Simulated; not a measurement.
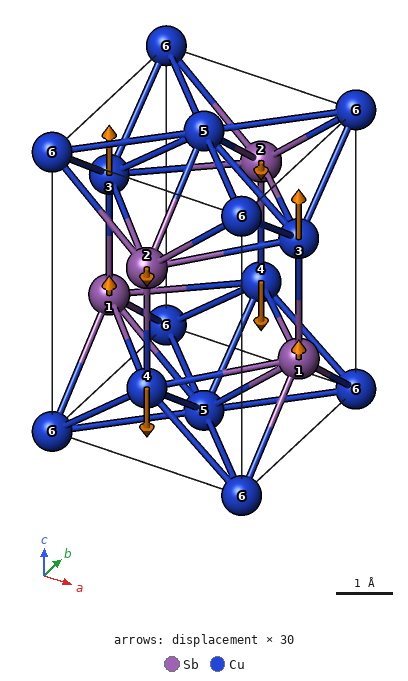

A relaxation of a crystal of Cu₂Sb (set up in P4/nmm). The starting structure is drawn; orange arrows show the displacements (the part carried along by the change of the cell is left out), 30 times their true length.

Style: ball-and-stick. Shown: the cell of the calculation, from a free direction.

The run lets cell and atoms move.

Theory: Kohn-Sham DFT of a periodic cell, PBEsol, built-in PAW.

Input file:
```yaml
crystal:
  lattice:
    - [4.0006, 0.0, 0.0]
    - [0.0, 4.0006, 0.0]
    - [0.0, 0.0, 6.1043]
  atoms:
    - { symbol: Sb, position: [0.0, 0.5, 0.3] }
    - { symbol: Sb, position: [0.5, 0.0, 0.7] }
    - { symbol: Cu, position: [0.0, 0.5, 0.73] }
    - { symbol: Cu, position: [0.5, 0.0, 0.27] }
    - { symbol: Cu, position: [0.5, 0.5, 0.0] }
    - { symbol: Cu, position: [0.0, 0.0, 0.0] }
hamiltonian:
  xc: pbesol
  pseudopotentials: { kind: paw }
kpoints:
  mp_grid: { grid: [7, 7, 5] }
scf:
  occupations: { method: fermi_dirac, width: 0.05 }
output:
  forces: true
  stress: true
  eigenvalues: true
relax:
  f_tol: 0.01
  max_steps: 40
  cell: { stress_tol: 0.05 }
```

Launched with:
```bash
dft run input.yaml --threads 2 --pin off --max-ram 5632MiB --backend cpu --events-out ev --progress --plain --runs-dir out
```

> Which element moves most?

Copper: up to 0.036 Å, against 0.014 Å for antimony.

> What happened in the run?

After 4 accepted moves (5 points after the start) the energy has fallen by 6.5 meV per atom. Largest force component: 0.21 eV/Å at the start, 0.0023 eV/Å at the end. The pressure goes from −3.31 to 0.02 GPa. At 1 point the geometry stayed and the basis and grid were re-selected for the new cell (energy shift of 0.3 meV per atom at most each time). The largest moves relative to the cell, 0.036 Å, are those of Cu3 and Cu4. Cu3 goes along +c. By element the largest moves are Cu 0.036 Å, Sb 0.014 Å. Cell: a = b 4.001 → 3.955 Å (−1.1 %), c 6.104 → 6.056 Å (−0.8 %). Volume −3.1 %. Some distances before and after: Cu3–Cu5 2.592 → 2.543 Å, Cu5–Cu6 2.829 → 2.796 Å, Sb1–Cu4 2.835 → 2.806 Å, Sb1–Cu5 2.712 → 2.695 Å. The space group stays P4/nmm (No. 129).
